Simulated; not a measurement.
**HfFe2: densities and their changes**

Space group P6_3/mmc; the calculation finds a residual pressure of about −3 GPa at this fixed cell; spin-polarised. Net moment 12.4 μB in the 12-atom cell of the calculation; other magnetic orders weren't tried. The cell comes from a database of computed structures, not from a measurement.

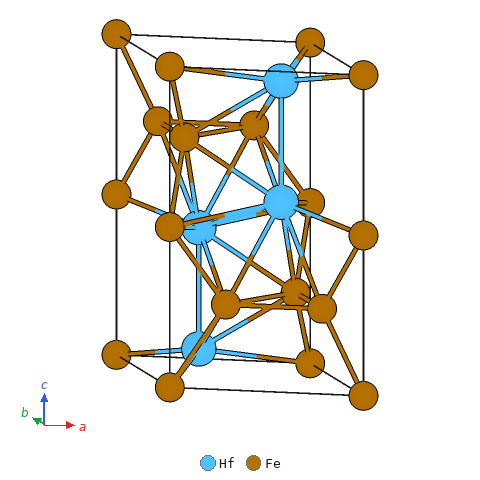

The conventional cell of the magnetic structure.

Input

```
crystal:
  lattice:
    - [4.9758035929, 0.0, 0.0]
    - [-2.4879017964, 4.3091723157, 0.0]
    - [0.0, 0.0, 8.0908281401]
  atoms:
    - { symbol: Hf, position: [0.33333333, 0.66666667, 0.06110907], spin: -1.0 }
    - { symbol: Hf, position: [0.66666667, 0.33333333, 0.93889093], spin: -1.0 }
    - { symbol: Hf, position: [0.66666667, 0.33333333, 0.56110907], spin: -1.0 }
    - { symbol: Hf, position: [0.33333333, 0.66666667, 0.43889093], spin: -1.0 }
    - { symbol: Fe, position: [0.83220049, 0.66440098, 0.25], spin: 4.0 }
    - { symbol: Fe, position: [0.16779951, 0.33559902, 0.75], spin: 4.0 }
    - { symbol: Fe, position: [0.33559902, 0.16779951, 0.25], spin: 4.0 }
    - { symbol: Fe, position: [0.66440098, 0.83220049, 0.75], spin: 4.0 }
    - { symbol: Fe, position: [0.83220049, 0.16779951, 0.25], spin: 4.0 }
    - { symbol: Fe, position: [0.16779951, 0.83220049, 0.75], spin: 4.0 }
    - { symbol: Fe, position: [0.0, 0.0, 0.0], spin: 4.0 }
    - { symbol: Fe, position: [0.0, 0.0, 0.5], spin: 4.0 }
magnetization:
  spin_polarized: true
basis:
  ecutwfc: 420
  fft_grid_basis: typed
kpoints:
  mp_grid: { grid: [9, 9, 4] }
hamiltonian:
  xc: pbe
  pseudopotentials: { kind: paw }
scf:
  occupations: { method: gaussian, width: 0.05 }
output:
  forces: true
  stress: true
  eigenvalues: true
  bader: true
  write_density: true
  volumetric_format: npy
  populations: true
  elf: true
```

Run with:

```sh
dft run input.yaml --threads 4 --pin off --max-ram 8192MiB --backend cpu --events-out ev --progress --plain --runs-dir out
```

The picture shows the conventional cell of the magnetic structure (a = 4.98 Å, b = 4.98 Å, c = 8.09 Å, α = 90.00°, β = 90.00°, γ = 120.00°).

Theory: DFT PBE, scalar-relativistic, plane waves, PAW.

Core electrons are frozen (PAW), so the maps are meaningful between the atoms, not at the nuclei.

## 1. Bonding charge

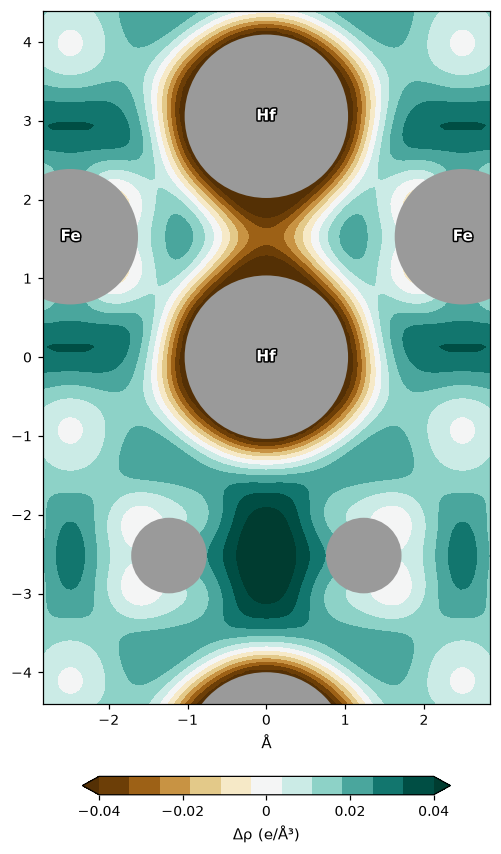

Deformation density (self-consistent density less superposed neutral spherical atoms): a map on the (010) plane of the conventional cell of the magnetic structure, with grey discs over the atomic cores. Cores are masked to 1.0 Å (Hf) and 0.9 Å (Fe).

Question: What does the deformation density say about the bonding?

Answer: Fe–Fe (2.47 Å): Δρ is +0.05 e/Å³ at the midpoint (this contact isn't in the plane drawn).
Fe–Hf (2.89 Å): Δρ is +0.007 e/Å³ at the midpoint.
Hf–Hf (3.04 Å): Δρ is −0.03 e/Å³ at the midpoint.
Over the whole cell, outside the masked cores, the largest gain, 0.05 e/Å³, lies 1.3 Å from an iron nucleus, and the largest loss lies at the edge of the masked core of Hf.
In all about 0.18 e an atom is rearranged against the free atoms.
Bader charges: Hf +1.25 and Fe −0.63 e. Among metals such charges hang on how the charge between the atoms is shared out.

## 2. States by energy

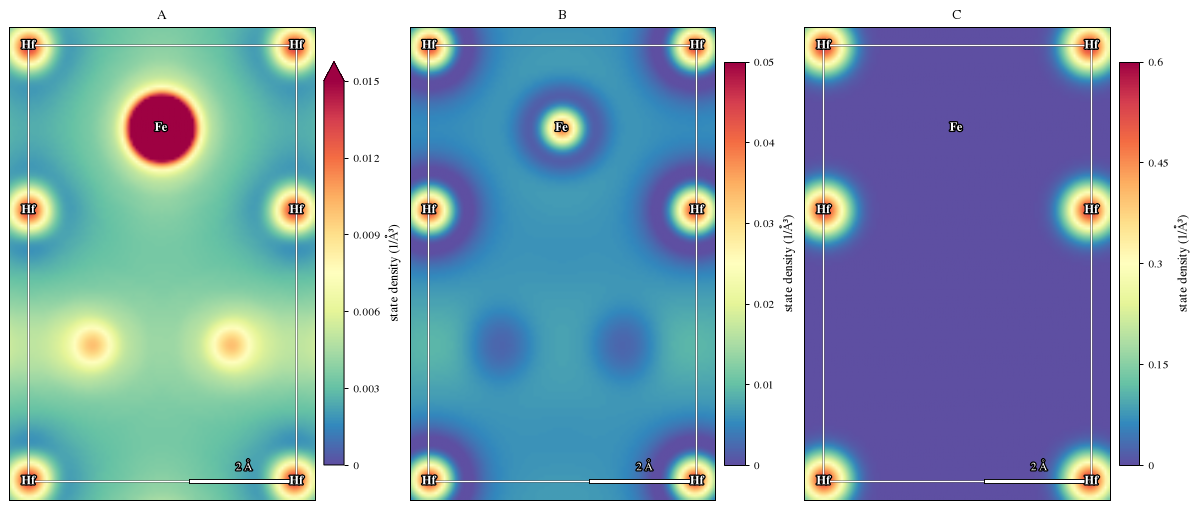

HfFe2: densities of the states in three energy windows, on the (100) plane of the conventional cell.

Question: Match the panels to the energy ranges (zero at the Fermi level): −11.76 to −11.58 eV, −8.2 to −5.4 eV and −5.4 to −2.7 eV.

Answer: Panel A: −5.4 to −2.7 eV, the middle third of the occupied valence band, mainly Fe 3d (60 %), Hf 5d (20 %) and Fe 4s (15 %).
Panel B: −8.2 to −5.4 eV, the lower third of the occupied valence band, mainly Fe 4s (55 %) and Hf 6s (35 %).
Panel C: −11.76 to −11.58 eV, a separate group of bands, mainly Hf 4f (over 95 %).
The characters are Löwdin shares on a minimal set of atomic orbitals.

## 3. Moving an atom

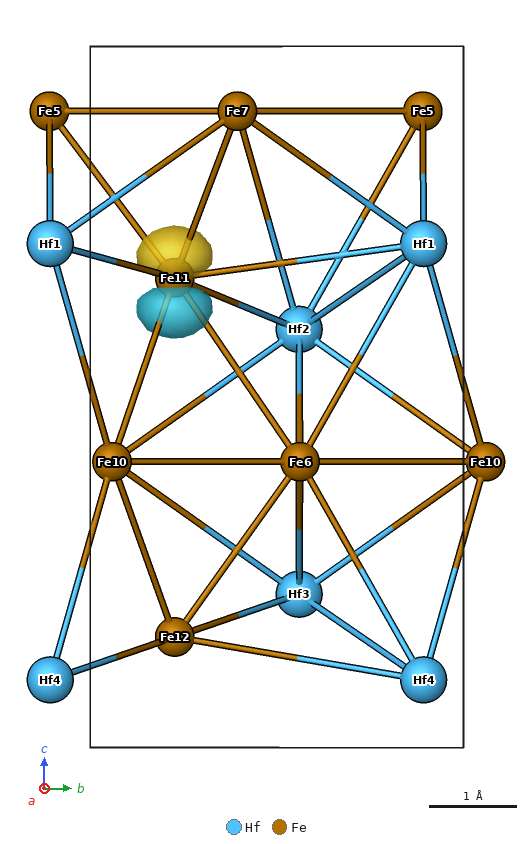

HfFe2: one atom of the 12-atom cell (and its periodic copies) was moved a little. Density after less density before, yellow at +2 and cyan at −2 e/Å³, seen along the a axis; cell a = 4.98 Å, b = 4.98 Å, c = 8.09 Å, α = 90.00°, β = 90.00°, γ = 120.00°. The lobes lie largely inside the PAW sphere, where the density is a smoothed one.

Question: Which atom moved, and which way?

Answer: Fe11 moved towards the yellow lobe, upwards in the picture. In the run the shift was 0.10 Å along [0 0 1] in the axes of the cell drawn.

Question: How much does the computed force on the atom change?

Answer: The force on it changes by 1.08 eV/Å along the move, against it: a stiffness of about 11 eV/Å² for this sublattice shift.

Run times: 3 min (base cell), 100 s (state densities) and 5.7 min (moved atom), on 4 threads of Arm Neoverse N1 (shared host).
